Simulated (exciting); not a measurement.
**ZnSe: 7 runs along one coordinate**

System: ZnSe (F-43m, 2 atoms in the cell).
Method: Kohn-Sham DFT of a periodic cell, PBE, all-electron LAPW+lo, shipped species files, no spin polarisation (exciting sodium).

The 7 runs differ only in the geometry, by an even scaling of the cell at fixed fractional positions. The structure derives from an entry of the Crystallography Open Database.

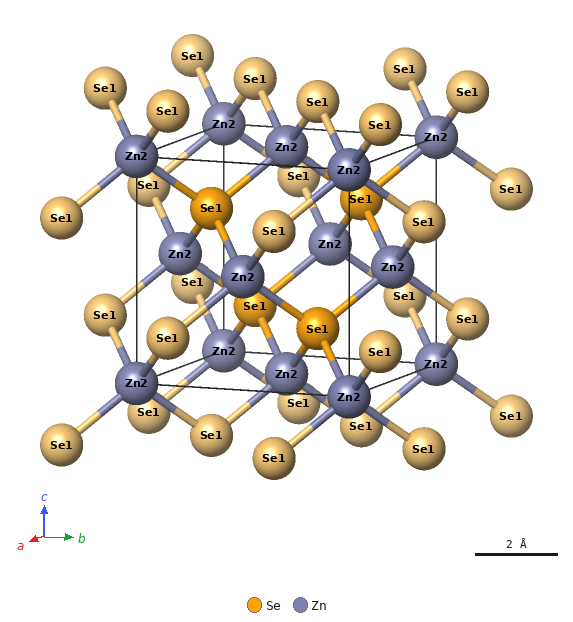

Figure 1. The structure of run 4 (ball-and-stick view of the cell 4 times as large as that of the calculation, set on its symmetry axes, seen slightly off an axis; neighbours outside the cell are drawn fainter; atoms are numbered from 1 in the order of the input).

### Input of run 4
```
<input>
  <title>ZnSe</title>
  <structure speciespath="./" tshift="false">
    <crystal scale="1">
      <basevect>0.000000000000 5.355105891965 5.355105891965</basevect>
      <basevect>5.355105891965 0.000000000000 5.355105891965</basevect>
      <basevect>5.355105891965 5.355105891965 0.000000000000</basevect>
    </crystal>
    <species speciesfile="Se.xml" rmt="2">
      <atom coord="0.750000000000 0.750000000000 0.750000000000"/>
    </species>
    <species speciesfile="Zn.xml" rmt="2">
      <atom coord="0.000000000000 0.000000000000 0.000000000000"/>
    </species>
  </structure>
  <groundstate do="fromscratch" ngridk="8 8 8" rgkmax="9" gmaxvr="14" lmaxapw="10" lmaxmat="10" lmaxvr="8" xctype="GGA_PBE" stype="Fermi Dirac" swidth="0.00183747" nempty="10" ValenceRelativity="iora*" epsengy="1e-05" epspot="1e-05" maxscl="60" tforce="true" outputlevel="normal"/>
  <properties>
    <chargedensityplot>
      <plot3d>
        <box grid="21 21 21">
          <origin coord="0 0 0"/>
          <point coord="1 0 0"/>
          <point coord="0 1 0"/>
          <point coord="0 0 1"/>
        </box>
      </plot3d>
    </chargedensityplot>
    <elfplot>
      <plot3d>
        <box grid="21 21 21">
          <origin coord="0 0 0"/>
          <point coord="1 0 0"/>
          <point coord="0 1 0"/>
          <point coord="0 0 1"/>
        </box>
      </plot3d>
    </elfplot>
    <exccplot>
      <plot3d>
        <box grid="21 21 21">
          <origin coord="0 0 0"/>
          <point coord="1 0 0"/>
          <point coord="0 1 0"/>
          <point coord="0 0 1"/>
        </box>
      </plot3d>
    </exccplot>
  </properties>
</input>
```

Command:
```bash
OMP_NUM_THREADS=1 exciting_smp
```

Run 6 has the same physical settings and fractional positions; its lattice vectors (Å) are:
```
   0.000000    2.871091    2.871091
   2.871091    0.000000    2.871091
   2.871091    2.871091    0.000000
```

### Results, with one run withheld

```csv
run,volume per atom (Å³),"free energy per atom, from the lowest run given (meV)",gap on the mesh (eV)
1,21.391,41.89,1.54
2,21.846,24.88,1.45
3,22.301,12.60,1.37
4,22.757,4.44,1.29
5,23.212,0.00,1.21
6,23.667,?,?
7,24.122,1.00,1.06
```

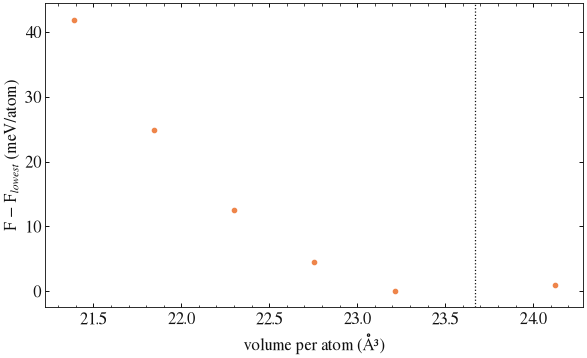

Figure 2. Free energy per atom of the runs given; the dotted line marks run 6.

What should run 6 give?

A cubic polynomial in V^(−2/3) (the Birch–Murnaghan form), fitted to the 6 runs given, misses them by at most 0.03 meV per atom. With x = V^(−2/3) − 0.12519 Å⁻², it reads F = 7.1876 + 4592.3 x + 6.445e+05 x² + 1.3034e+06 x³ (meV per atom). At run 6 it gives −1.00 meV per atom, and the run itself gives −0.89. The fit has its minimum at 23.587 Å³ per atom, where V d²F/dV² gives 56.3 GPa: the bulk modulus at this level, since symmetry fixes the shape and the positions. The gap on the mesh goes, without turning, from 1.54 eV in run 1 to 1.06 eV in run 7; run 6 has 1.13 eV. These are gaps of this functional on this mesh, which can miss the band edges; they aren't the measured gap.

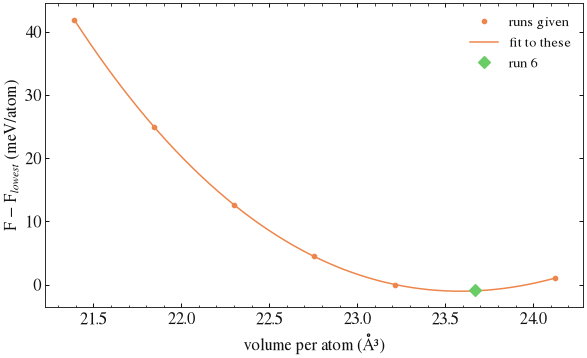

Figure 3. The fit and the withheld run.

### Some lines of the output (run 6)
```
[...]
 Total energy                               :     -4226.40399191
 Fermi energy                               :         0.14741522
 DOS at Fermi energy (states/Ha/cell)       :         0.00010593
 Absolute change in total energy   (target) :  0.661271E-03  ( 0.100000E-04)
 Total energy                               :     -4226.40408694
 Fermi energy                               :         0.14741532
 Absolute change in total energy   (target) :  0.950276E-04  ( 0.100000E-04)
 Total energy                               :     -4226.40412166
 Fermi energy                               :         0.14741531
 Absolute change in total energy   (target) :  0.347236E-04  ( 0.100000E-04)
 Total energy                               :     -4226.40411588
 Absolute change in total energy   (target) :  0.578171E-05  ( 0.100000E-04)
 Absolute change in total energy   (target) :  0.260388E-08  ( 0.100000E-04)
 Total energy                               :     -4226.40411586
```

Wall time of the runs with 2 atoms in the input: PBE equation of state (6 runs), 2.7 to 3.4 min each; PBE single point, 4.2 min. They ran on one thread of Arm Neoverse V2. The times give a sense of scale, and aren't a controlled comparison. The hosts were shared, so the times are rough.
